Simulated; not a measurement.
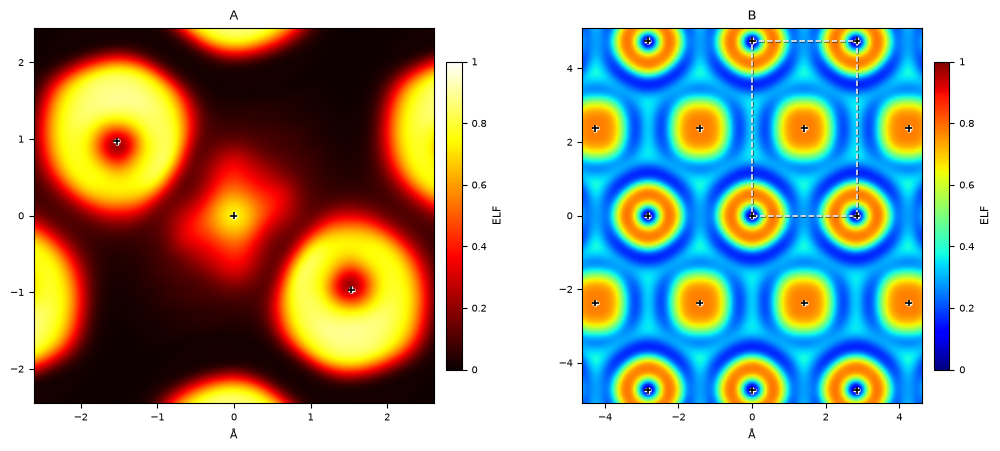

The ELF of 2 systems, each on a plane through atoms (crosses mark nuclei in the plane).

Method: DFT, r2SCAN, PAW with the program's default frozen-core files, scalar-relativistic.

System 1: NbRh, the (101) plane of the conventional cell. Space group P4/mmm; computed pressure about 4 GPa in this cell; the program warned that a starting moment wasn't kept; spin-polarised, but the moments vanished.

System 2: NiO₂, the (010) plane of the conventional cell. Space group C2/m; not relaxed (largest force 0.9 eV/Å); computed pressure about 38 GPa in this cell; computed without spin polarisation.

Question: Which map belongs to which system?

Answer: Panel A is system 2, NiO₂: the plane holds Ni and O. Ni–O (1.81 Å): the ELF peaks at about 0.85 in the valence shell of O, 0.6 Å from its nucleus, and is about 0.30 at the midpoint. Panel B is system 1, NbRh: the plane holds Nb and Rh. Nb–Rh (2.77 Å): the ELF is about 0.25 at the midpoint (no localised pair shows between them).

Run times: of two timed runs behind this (inputs of 2 to 3 atoms), the shorter took 12 s of wall time and the longer 95 s, on 1 to 2 threads of Arm Neoverse V1. The hosts were shared with other jobs. The program was a development build.
